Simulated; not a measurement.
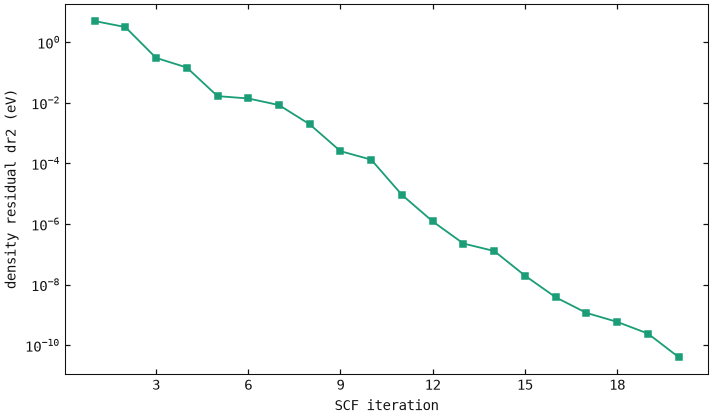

The plot shows the SCF iterations of a calculation: density residual dr2. dr2 is the charge part; the magnetisation has a residual of its own.

TaS$_{2}$ (3 atoms in the cell, total charge +0.5), run with an electronic-structure code.

```
crystal:
  lattice:
    - [3.381693607386, 0.0, 0.0]
    - [-1.690846803693, 2.928632571812, 0.0]
    - [0.0, 0.0, 6.1904801332]
  atoms:
    - { symbol: Ta, position: [0.0, 0.0, 0.0], spin: 1.0 }
    - { symbol: S, position: [0.3333333333333, 0.6666666666667, 0.2445698221] }
    - { symbol: S, position: [0.6666666666667, 0.3333333333333, 0.7554301779] }
basis:
  ecutwfc: 500
  ecutrho_ratio: 4
kpoints:
  mp_grid: { grid: [12, 12, 6] }
hamiltonian:
  xc: r2scan
scf:
  occupations: { method: gaussian, width: 0.05 }
  max_iter: 80
output:
  forces: true
  stress: true
magnetization:
  spin_polarized: true
total_charge: 0.5
```

Launched with:
```bash
dft run input.yaml --threads 4 --pin off --max-ram 7168MiB --backend cpu --events-out ev --progress --plain --runs-dir out
```

**Was self-consistency reached?**

Converged, in 20 iterations. The residual falls at every step.

**Read the residual at the first and at the last step drawn.**

It starts near 5 and ends near 4 × 10⁻¹¹ eV.

**Is anything amiss with this input?**

The input holds a fault (a charge that the system can't hold). The SCF closed all the same, which doesn't make the results meaningful for the real system.

Time and hardware: the run behind this (3 atoms in its input) took 12 s of wall time on 4 threads of Arm Neoverse V2, with a peak memory of 0.65 GiB. The host was shared, and the program was a development build.
